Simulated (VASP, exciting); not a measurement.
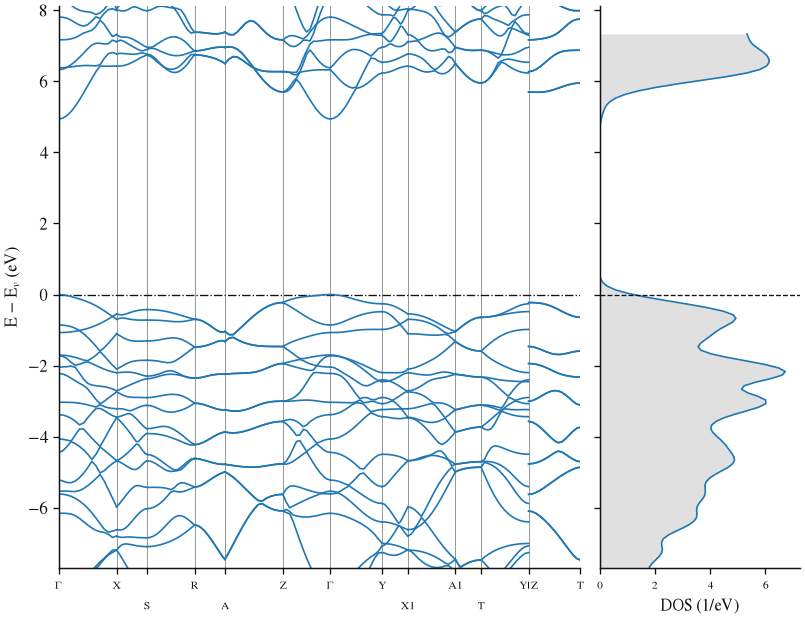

Band structure and density of states. Energies are counted from the top of the valence band. The DOS curve is built from the levels of the k mesh with Gaussians 0.55 eV wide, which also blur the band edges; ripples of that width can come from the mesh.

**Which system does the plot belong to?**
A. zincblende GaP, space group F-43m (No. 216), 2 atoms in the primitive cell (cubic a = 5.437 Å); PBEsol
B. rocksalt PbS, space group Fm-3m (No. 225), 2 atoms in the primitive cell (cubic a = 5.931 Å); LDA
C. Si₂N₂O, space group Cmc2_1, 10 atoms in the primitive cell (a = 5.25 Å, b = 5.25 Å, c = 4.87 Å, α = 90.00°, β = 90.00°, γ = 63.45°); PBEsol
D. ScGa₃, space group Pm-3m (No. 221), 4 atoms in the cell (cubic a = 4.095 Å); PBE

C. The material is gapped. The gap along this path is 4.94 eV and direct: both edges lie at Γ. The top valence level at Γ is a single band, not degenerate (spin aside). The top valence band spans 1.1 eV and the lowest conduction band 1.8 eV.

Computed with VASP: PBEsol, VASP PAW PBE potentials, release 64 (Si, N, O), no spin polarisation, no spin-orbit coupling, 8×8×8 k mesh, 450 eV cutoff.

The PAW data sets were made with another functional. LDA, GGA and most meta-GGA functionals understate gaps. The cell comes from a database of computed structures, and whether it is the stable form of this composition wasn't checked. The cell was derived from a database entry in an earlier step, so it needn't be the measured one. In reduced coordinates of the cell that was run, X is (0.346, −0.346, 0), S is (0, −0.5, 0), R is (0, −0.5, −0.5), A is (0.346, −0.346, −0.5), Z is (0, 0, −0.5), Y is (−0.5, −0.5, 0), X1 is (−0.346, −0.654, 0), A1 is (−0.346, −0.654, −0.5) and T is (−0.5, −0.5, −0.5).
